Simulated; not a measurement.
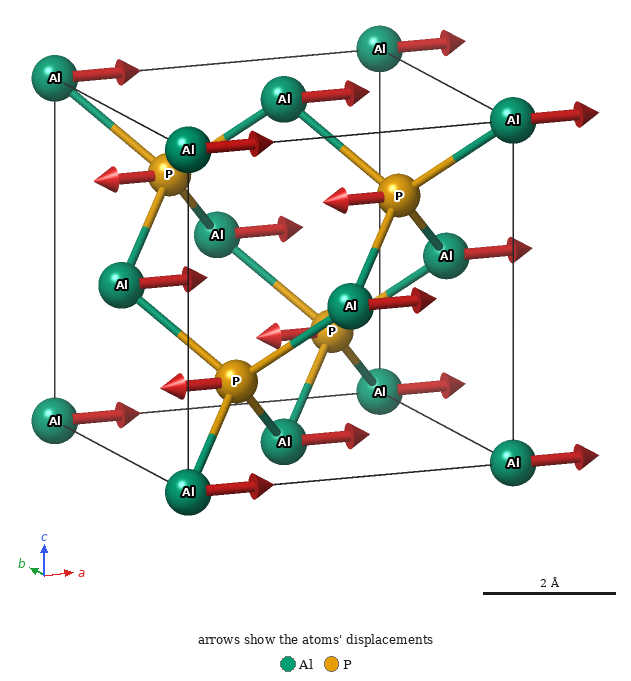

One vibrational mode of a crystal of AlP relaxed at 6 GPa at the zone centre. The red arrows are the displacements of the atoms (eigenvector over the root of the mass), of arbitrary overall length and sign. Style: ball-and-stick. Shown: the conventional cell (4 times the calculation's cell), slightly off an axis. Lengths and directions refer to the drawn axes.

The calculation used an electronic-structure code, DFT LDA, scalar-relativistic, plane waves, PAW.

Input file:
```yaml
crystal:
  lattice:
    - [0.0, 2.6640318963, 2.6640318963]
    - [2.6640318963, 0.0, 2.6640318963]
    - [2.6640318963, 2.6640318963, 0.0]
  atoms:
    - { symbol: Al, position: [0.0, 0.0, 0.0] }
    - { symbol: P, position: [0.75, 0.75, 0.75] }
basis:
  ecutwfc: 420
kpoints:
  mp_grid: { grid: [10, 10, 10] }
hamiltonian:
  xc: lda
scf:
  occupations: { method: fixed }
output:
  eigenvalues: true
phonons:
  method: dfpt
  dielectric: true
  rigid_motions: translations
  eigenvectors: true
```

Run as
```bash
dft run input.yaml --threads 1 --pin off --max-ram 3072MiB --backend cpu --events-out ev --progress --plain --runs-dir out
```

Frequencies are those without the non-analytic (LO–TO) term.

> Describe the mode and give its frequency.

This is the T₂ mode (triply degenerate; one member of the set is drawn) at 473 cm⁻¹, the only optical level, infrared- and Raman-active by symmetry. The Al sublattice moves against the P sublattice, along a; the kinetic energy is shared as Al 53 %, P 47 %. Its infrared intensity is 23 (D/Å)²/amu for the set. The value is the transverse one; the longitudinal partner lies at 525 cm⁻¹.

The LDA phonon run behind this took 27 s (wall time) on one thread of Intel Xeon Platinum 8488C (Sapphire Rapids), with a peak memory of 0.54 GiB. The host was shared with other jobs. The program was a development build.
